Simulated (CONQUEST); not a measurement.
## A series of single points on GaP

System: GaP (8 atoms in the cell).
Method: Kohn-Sham DFT of a periodic cell, LDA, PseudoDojo NC LDA, no spin polarisation (CONQUEST 1.3).

The 7 runs differ only in the geometry, by an even scaling of the cell at fixed fractional positions. The structure derives from a Materials Project entry.

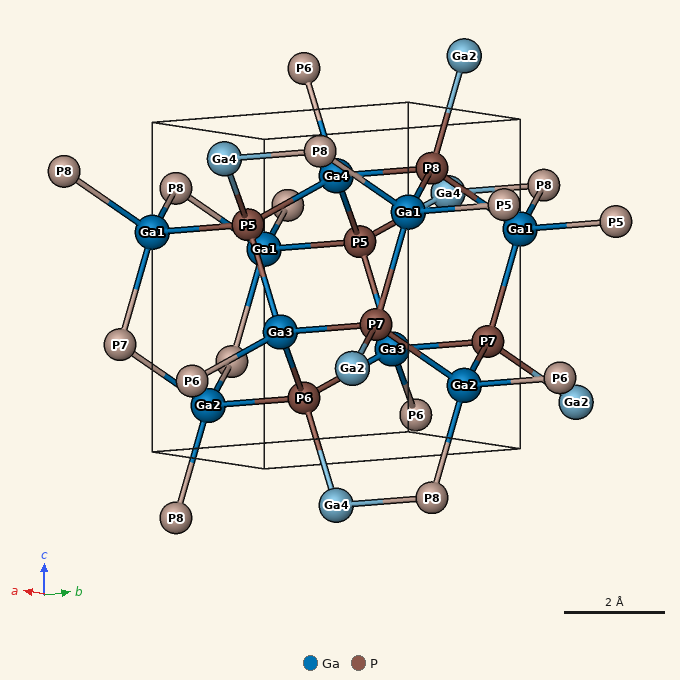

Figure 1. The structure of run 4 (ball-and-stick view of the cell of the calculation, seen at an oblique angle; neighbours outside the cell are drawn fainter; atoms are numbered from 1 in the order of the input).

### Input of run 4
```
IO.Title GaP
IO.Coordinates coords.dat
IO.FractionalAtomicCoords T
IO.Iprint 2
IO.Iprint_init 1
General.NumberOfSpecies 2
General.PseudopotentialType hamann
AtomMove.TypeOfRun static
AtomMove.FullStress T
Grid.PointsAlongX 36
Grid.PointsAlongY 60
Grid.PointsAlongZ 64
DM.SolutionMethod diagon
Diag.MPMesh T
Diag.GammaCentred T
Diag.MPMeshX 7
Diag.MPMeshY 4
Diag.MPMeshZ 4
Diag.kT 0.00183747
minE.SCTolerance 1e-6
SC.MaxIters 100
IO.AtomChargeOutput T
%block ChemicalSpeciesLabel
1 69.720 Ga
2 30.970 P
%endblock
```

Command:
```bash
Conquest
```

Lattice vectors (Å) and fractional positions of run 4:
```
   3.841719    0.000000    0.000000
   0.000000    6.332933    0.000000
   0.000000    0.000000    6.654052
Ga  0.000000  0.000054  0.666667
Ga  0.500000  0.000054  0.166667
Ga  0.000000  0.500054  0.333333
Ga  0.500000  0.500054  0.833333
P   0.000000  0.373946  0.666667
P   0.500000  0.373946  0.166667
P   0.000000  0.873946  0.333333
P   0.500000  0.873946  0.833333
```

Run 3 has the same physical settings and fractional positions; its lattice vectors (Å) are:
```
   3.815935    0.000000    0.000000
   0.000000    6.290429    0.000000
   0.000000    0.000000    6.609393
```

### Results, with one run withheld

| run | volume per atom (Å³) | free energy per atom, from the lowest run given (meV) | pressure (GPa) | gap on the mesh (eV) |
| --- | --- | --- | --- | --- |
| 1 | 19.022 | 6.82 | 3.72 | 1.26 |
| 2 | 19.427 | 0.00 | 1.66 | 1.29 |
| 3 | 19.831 | ? | ? | ? |
| 4 | 20.236 | 0.90 | −1.88 | 1.19 |
| 5 | 20.641 | 7.72 | −3.48 | 1.14 |
| 6 | 21.046 | 18.33 | −4.93 | 1.09 |
| 7 | 21.450 | 32.20 | −6.05 | 1.05 |

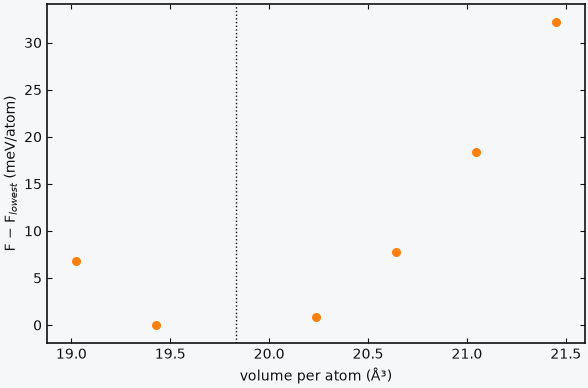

Figure 2. Free energy per atom of the runs given; the dotted line marks run 3.

Fit the runs given and predict run 3.

A cubic polynomial in V^(−2/3) (the Birch–Murnaghan form), fitted to the 6 runs given, misses them by at most 0.03 meV per atom. With x = V^(−2/3) − 0.13450 Å⁻², it reads F = 1.3607 − 2914.6 x + 6.6208e+05 x² − 3.3755e+05 x³ (meV per atom). At run 3 it gives −1.82 meV per atom, and the run itself gives −1.77. The slope of the fit gives a pressure −dF/dV of −0.21 GPa there, and the run prints −0.22 GPa. The fit has its minimum at 19.784 Å³ per atom, where V d²F/dV² gives 88.8 GPa. Cell shape and fractional positions are held, so this is the stiffness under even scaling; the relaxed bulk modulus wasn't computed. The gap on the mesh lies between 1.05 eV (run 7) and 1.29 eV (run 2); run 3 has 1.24 eV. These are gaps of this functional on this mesh, which can miss the band edges; they aren't the measured gap.

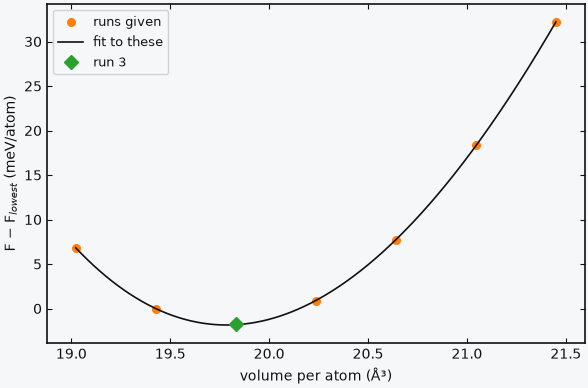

Figure 3. The fit and the withheld run.

### Some lines of the output (run 3)
```
[...]
    Job title: GaP
      Using Fermi-Dirac smearing
          DFT Total Energy                 :      -333.279417669722477 Ha
          DFT Total Energy                 :      -333.326330424201785 Ha
          DFT Total Energy                 :      -333.326978439510299 Ha
          DFT Total Energy                 :      -333.327031794778350 Ha
          DFT Total Energy                 :      -333.327032522090292 Ha
          DFT Total Energy                 :      -333.327032549545322 Ha
      |* DFT total energy        =      -333.327032549545322 Ha
    force: Average pressure:     -0.22230982 GPa
```

Notes: With a small basis of atomic orbitals these values can differ much from converged plane-wave results.

Time and hardware: 7 timed runs behind this (LDA equation of state) took 68 to 88 s of wall time each (median 77 s), on one thread of Intel Xeon Platinum 8488C (Sapphire Rapids). The hosts were shared with other jobs.
